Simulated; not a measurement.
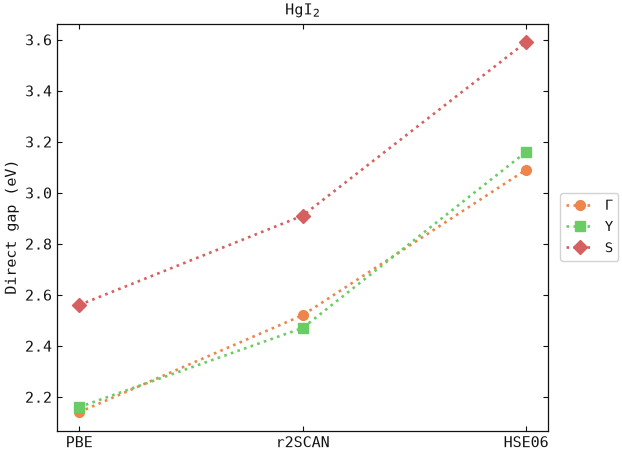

Direct gap at each named k point, by several methods on one cell of HgI$_{2}$, space group Cmc2_1 (No. 36), 6 atoms in the primitive cell, relaxed with r2SCAN+rVV10, then under +5 % uniaxial y strain; a = 4.53 Å, b = 4.53 Å, c = 13.77 Å, α = 90.00°, β = 90.00°, γ = 119.11°. All runs are without spin-orbit coupling and carry no moments. Points keep the names that they have in the unstrained cell. The names follow the standardised cell of this lattice; in reduced coordinates of the cell that was run, Y is (0.5, −0.5, 0) and S is (0.5, 0, 0). The smallest gap is indirect or lies off these points.

Q: Does HSE06 open these direct gaps by one amount over PBE?

A: The shifts are +0.95 eV at Γ, +1.00 eV at Y and +1.03 eV at S, and at points that aren't plotted +0.98 eV (Z) and +1.02 eV (T): over the named points that both runs hold, a spread of 0.08 eV on a mean of 1.00 eV, so one shift describes them well.

Q: How do the methods rank at Γ?

A: From low to high: PBE 2.14, r2SCAN 2.52, HSE06 3.09 eV.

| method | program | Γ (eV) | Y (eV) | S (eV) |
| --- | --- | --- | --- | --- |
| PBE | unnamed code | 2.14 | 2.16 | 2.56 |
| r2SCAN | unnamed code | 2.52 | 2.47 | 2.91 |
| HSE06 | unnamed code | 3.09 | 3.16 | 3.59 |

Settings. PBE: built-in PAW set, 6×6×2 k mesh, 420 eV cutoff, Fermi-Dirac smearing of 0.02 eV. r2SCAN: built-in PAW set, 6×6×2 k mesh, 500 eV cutoff, fixed occupations. HSE06: built-in PAW set, 4×4×2 k mesh, 420 eV cutoff, fixed occupations.

Spin-orbit coupling is left out, which matters for Hg and I. LDA, GGA and most meta-GGA functionals understate gaps. r2SCAN and HSE06: the PAW data sets were made with another functional. HSE06: the k mesh is thin for exact exchange. Over all k points computed the smallest gap is 2.05 eV in PBE, 2.41 eV in r2SCAN and 3.01 eV in HSE06. The names follow the standardised cell of this lattice; in reduced coordinates of the cell that was run, Z is (0, 0, −0.5) and T is (0.5, −0.5, −0.5).

Wall time of the runs with 6 atoms in the input: PBE single point, 8.9 s; r2SCAN single point, 21 s; HSE06 single point, 3.1 min. They ran on 4 threads of Arm Neoverse V2. Launch command: `dft run input.yaml --threads 4 --pin off --max-ram 4608MiB --backend cpu --events-out ev --progress --plain --runs-dir out`. This isn't a like-for-like benchmark. The hosts were shared with other jobs. The program was a development build.
